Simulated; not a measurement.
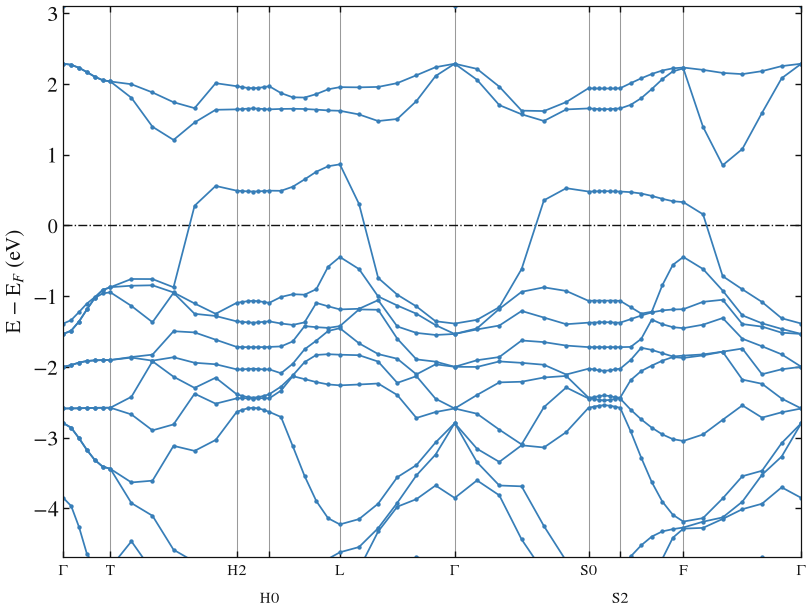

Write a caption that states what the plot shows.

Band structure of CoPdO₂, space group R-3m (No. 166), 4 atoms in the cell, a database entry, rescaled. Method: DFT with r2SCAN, PAW plane waves, no spin polarisation, 10×10×10 k mesh, 500 eV cutoff, Fermi-Dirac smearing of 0.025 eV. Energies are counted from the Fermi level. The path runs straight from each named point to the next. The path has few k points, so lines between them are rough.

A metal: bands cross the Fermi level along this path. At T the nearest levels lie 0.87 eV below and 2.03 eV above the Fermi level.

The run has no spin polarisation, so a magnetic state may lie lower. The atoms aren't at rest in this cell (largest force 0.4 eV/Å), so the relaxed material can differ. The cell is at −10 GPa in this functional.

The run behind this (4 atoms in its input) took 29 s of wall time on one thread (processor not recorded). The program was a development build.
